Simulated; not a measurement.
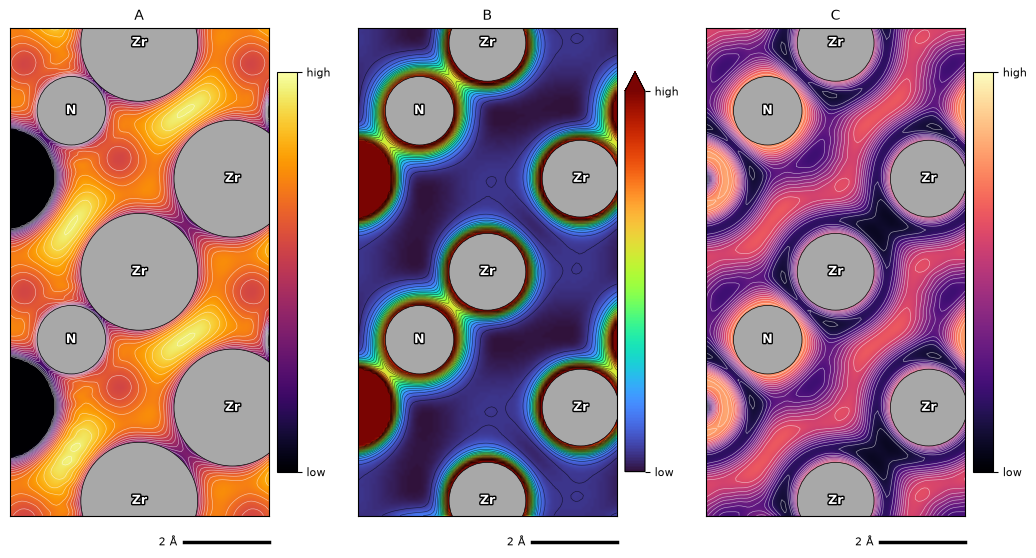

Zr₂N: 3 fields on the (010) plane of the calculation cell, with unlabelled colour scales. Grey discs cover the atomic cores.

Space group P4₂/mnm; a cell that goes back to a database of computed crystals (as listed there, or changed since), not necessarily the ambient phase.

Theory: DFT r2SCAN, scalar-relativistic, plane waves, PAW.

### The panels show electron localisation function, electrostatic potential energy of an electron and valence pseudo-density in some order. Assign them.

Panel A: electrostatic potential energy of an electron (low next to the atoms, rising into the space between them). Panel B: valence pseudo-density. Panel C: electron localisation function. From the grid: Zr–Zr (3.12 Å): ρ at the midpoint is about 0.15 e/Å³; the ELF is about 0.10 at the midpoint (no localised pair shows between them).

The r2SCAN single point behind this (12 atoms in its input) needed 2.6 min of wall time on 2 threads of Intel Xeon Platinum 8259CL (Skylake/Cascade Lake), with a peak memory of 1.8 GiB. The host was shared with other jobs. The program was a development build.
